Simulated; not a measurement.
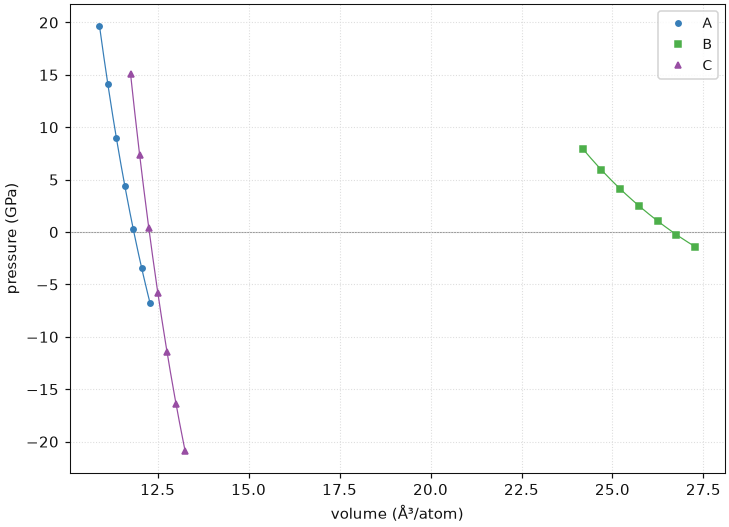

The figure shows the pressure against volume, with one curve for each compound, for Mo₂C, SnSe₂ and Ti₂O (all in space group P-3m1 (No. 164)). The labels are replaced by letters.

Calculation: all-electron LAPW DFT, no spin polarisation; energies at scaled volumes of the given cell, shape and fractions fixed, counted from the fit's minimum, third-order Birch-Murnaghan fit. Level: PBEsol.

- occupations: Fermi–Dirac
- smearing width: 0.05 eV
- potentials: all electron LAPW, scalar relativistic

Question: Which letter stands for which compound?

Answer: A: Ti2O; B: SnSe2; C: Mo2C.

Limits of the calculation: the atomic fractions, and in a volume scan the shape, are frozen while scaling, which makes layered, chain and framework solids too stiff.

Time and hardware: 3 timed runs behind this (PBEsol equation of state; inputs of 3 atoms) took 1.8 to 2.7 min of wall time each, on 2 threads of various AMD EPYC and Arm Neoverse processors. The hosts were shared with other jobs. The program was a development build.
